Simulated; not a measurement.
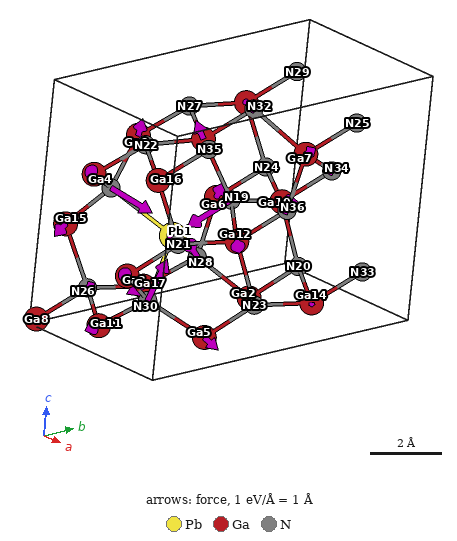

Starting geometry of a defect cell of composition Ga17PbN18 (cell charge +1) with the computed forces as purple arrows. Style: ball-and-stick. Shown: the cell of the calculation (origin shifted), slightly off an axis.

All numbers below come from DFT PBE, scalar-relativistic, plane waves, PAW. (plane-wave cutoff 420 eV; k-point mesh 2 × 2 × 2; occupations gaussian; smearing width 0.02 eV; mesh shifted by (0.5, 0.5, 0.5); no spin polarisation; atoms relaxed in a fixed cell; force threshold 0.03 eV/Å; at most 40 steps)

What follows when this structure is relaxed?

Answer. It isn't relaxed: the largest force vector, on an N atom, is 1.73 eV/Å. The final displacements follow the starting forces only in part (cosine between the two patterns 0.84). After 4 geometry steps the energy has fallen by 0.383 eV per cell of the calculation. Largest force component: 1.7 eV/Å at the start, 0.0035 eV/Å at the end. The atom that moves furthest is an N atom (0.15 Å along [−1 −1 −1]). Largest moves by element: N 0.15 Å, Pb 0.04 Å, Ga 0.02 Å. The lattice vectors keep their values. Among the contacts that change: N–Pb 2.276 → 2.159 Å, N–Pb 2.238 → 2.146 Å, Ga–N 1.932 → 1.972 Å, Ga–N 1.984 → 1.969 Å. Among the angles between lasting bonds that change: Pb–N–Ga 101.1° → 104.9°, N–Ga–N 100.7° → 103.9°, Pb–N–Ga 102.1° → 105.2°.

Limits of the set-up: the periodic images lie only 7.7 Å apart, so the values are limited by the cell's size; the cell is charged, on a uniform background, and energies carry no finite-size correction.

Timing: the PBE relaxation behind this (36 atoms in its input) needed 34 s on 8 threads of Arm Neoverse V1, with a peak memory of 1.2 GiB. Launch command: `dft run input.yaml --threads 8 --pin off --max-ram 16384MiB --backend cpu --events-out ev --progress --plain --runs-dir out`. The host was shared, and the program was a development build.
